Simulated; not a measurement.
Take the following structure.

```
Ba Hg
1.0
     4.08640    0.00000    0.00000
     0.00000    4.08640    0.00000
     0.00000    0.00000    4.08640
Ba Hg
1 1
Direct
  0.50000 0.50000 0.50000
  0.00000 0.00000 0.00000
```

Question: What does this file describe?

Answer: The structure is one of BaHg. Space group Pm-3m (No. 221), lattice primitive cubic. The arrangement is known as caesium chloride (CsCl, B2) type. Atoms per cell: 2 (1 Ba, 1 Hg). The coordination shell of Ba holds eight Hg in a cubic arrangement at 3.54 Å. Hg bonds to eight Ba in a cubic arrangement at 3.54 Å. The bonds build a three-dimensional framework.

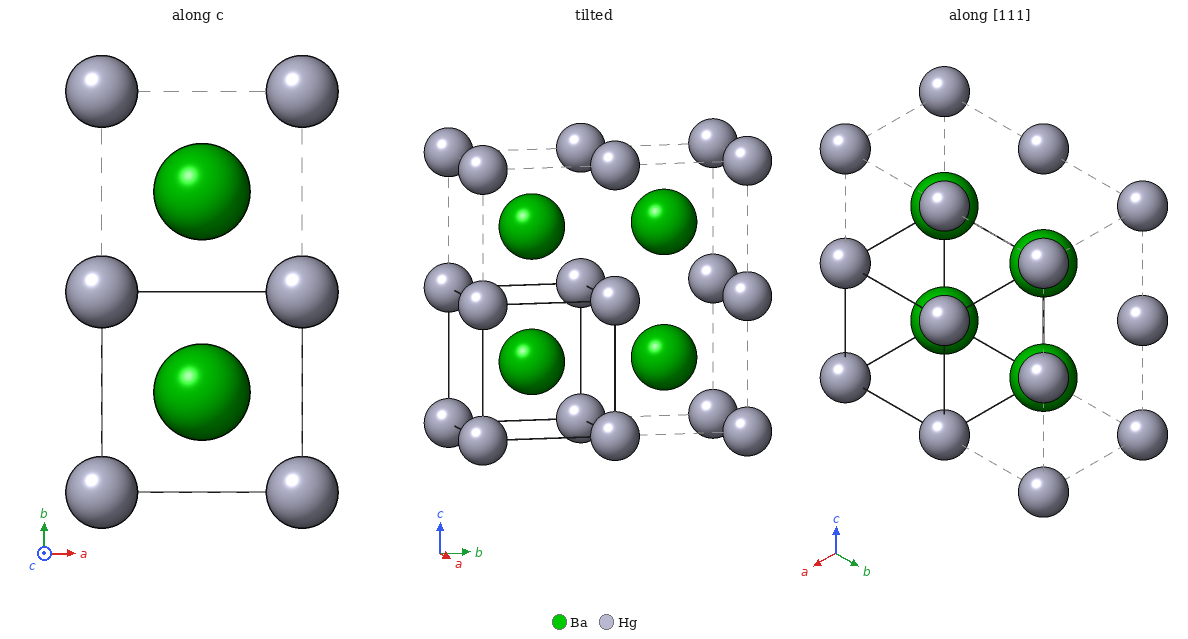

Spheres-only drawing of the structure, looking along the c axis, slightly off an axis and along [111]. Solid lines give the conventional unit cell, repeated here 1×2×2 times. Colours: barium green, mercury light grey.

Provenance: a structure listed in the Materials Project, with elements exchanged, so it need not be a known form of the compound. What is shown is the relaxed result from the program, DFT PBEsol, scalar-relativistic, plane waves, PAW.

The PBEsol cell relaxation behind this (2 atoms in its input) needed 10 s of wall time on one thread (processor not recorded). The program was a development build.
